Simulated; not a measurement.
System: Al.

```
Al
1.0
    -6.06243    6.06243    0.00000
     0.00000    6.06243   -6.06243
    -6.06243    0.00000   -6.06243
Al
27
Direct
  0.00000 0.66667 0.66667
  0.00000 0.33333 0.66667
  0.00000 0.66667 0.33333
  0.00000 0.00000 0.66667
  0.00000 0.33333 0.33333
  0.00000 0.66667 0.00000
  0.00000 0.00000 0.33333
  0.00000 0.33333 0.00000
  0.00000 0.00000 0.00000
  0.33333 0.66667 0.66667
  0.33333 0.33333 0.66667
  0.33333 0.66667 0.33333
  0.33333 0.00000 0.66667
  0.33333 0.33333 0.33333
  0.33333 0.66667 0.00000
  0.33333 0.00000 0.33333
  0.33333 0.33333 0.00000
  0.33333 0.00000 0.00000
  0.66667 0.66667 0.66667
  0.66667 0.33333 0.66667
  0.66667 0.66667 0.33333
  0.66667 0.00000 0.66667
  0.66667 0.33333 0.33333
  0.66667 0.66667 0.00000
  0.66667 0.00000 0.33333
  0.66667 0.33333 0.00000
  0.66667 0.00000 0.00000
```

Space group Fm-3m; a structure from a database of computed crystals, not necessarily the ambient phase; computed without spin polarisation.

Method: DFT PBE, scalar-relativistic, plane waves, PAW.

> What can the converged valence pseudo-density and electron localisation function tell about the bonding?

Al–Al (2.86 Å): ρ is about 0.2 e/Å³ halfway; the ELF peaks at about 0.65 between the atoms.

> Does the calculation make it a metal, or give it a gap?

It has no gap at the Fermi level in this calculation.

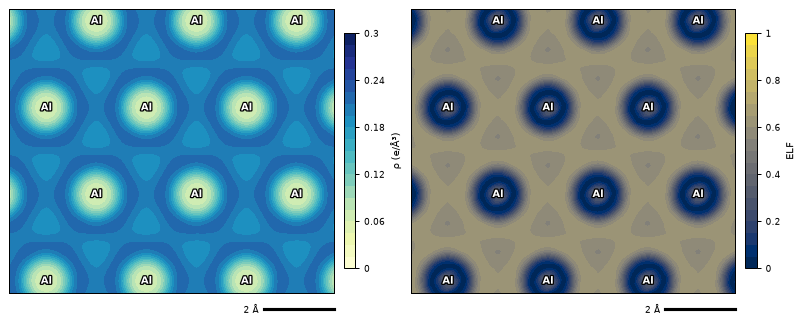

Computed valence pseudo-density and electron localisation function on the (010) plane of the calculation cell, in this order. 

Core electrons are frozen (PAW), and the valence fields are smoothed inside the atomic spheres.

Time and hardware: the PBE single point behind this (27 atoms in its input) took 7.4 s (wall time) on 4 threads of Arm Neoverse V1, with a peak memory of 1.2 GiB. Command: `dft run input.yaml --threads 4 --pin off --max-ram 8192MiB --backend cpu --events-out ev --progress --plain --runs-dir out`. The host was shared, so the time is rough. The program was a development build.
